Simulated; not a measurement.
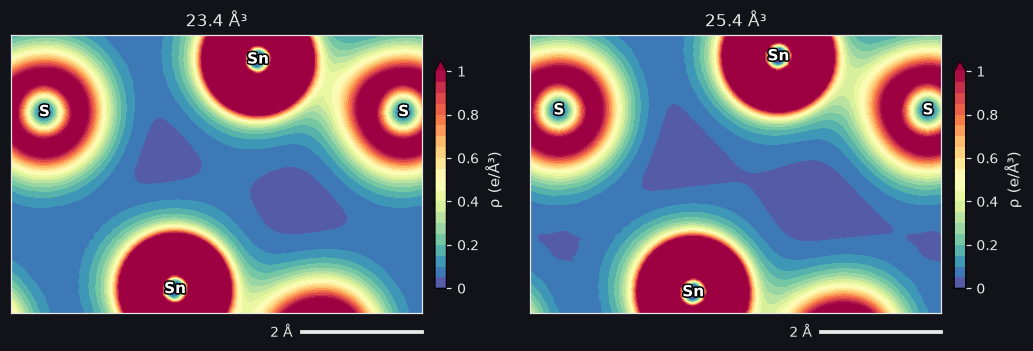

SnS. The valence charge density (pseudo) of cells scaled evenly to different volumes (given per atom above each panel), on the (001) plane of each (indices in the axes of the cell below), at one length scale and on one colour scale.

Computed with Kohn-Sham DFT of a periodic cell, PBE, SPMS NC.

In a pseudopotential calculation such maps are meaningful between the atoms, not at the nuclei.

The largest cell:

```xyz
4
Lattice="2.0877 -5.7780 0.0000 2.0877 5.7780 0.0000 0.0000 0.0000 4.2047" Properties=species:S:1:pos:R:3 pbc="T T T"
Sn    2.0877    4.3913    3.1535
Sn    2.0877   -4.3913    1.0512
S     2.0877    1.7450    3.1535
S     2.0877   -1.7450    1.0512
```

| volume (Å³/atom) | Sn–S contact in the plane (Å) | ρ at its midpoint (e/Å³) | pressure (GPa) | gap on the mesh (eV) | 
| --- | --- | --- | --- | --- |
| 23.37 | 2.575 | 0.430 | 2.4 | 0.61 | 
| 23.87 | 2.593 | ? | ? | ? | 
| 25.36 | 2.646 | 0.383 | −2.2 | 0.91 | 

### Estimate the missing row, and compare with the calculation.

Over the known rows ln ρ falls by 1.63 per Å of Sn–S distance (the line through the two), which gives 0.418 e/Å³ at 2.593 Å; the calculation gives 0.418 e/Å³. For the pressure, a straight line in volume between the neighbouring rows gives 1.2 GPa; the calculation gives 1.0. For the gap on the mesh, a straight line in volume between the neighbouring rows gives 0.69 eV; the calculation gives 0.69.

Cost: 3 timed runs behind this (PBE single point; inputs of 4 atoms) took 7 to 8 s of wall time each, on 2 threads of Arm Neoverse V1. Launch command: `dft run input.yaml --threads 2 --pin off --max-ram 5120MiB --backend cpu --events-out ev --progress --plain --runs-dir out`. The hosts were shared with other jobs. The program was a development build.
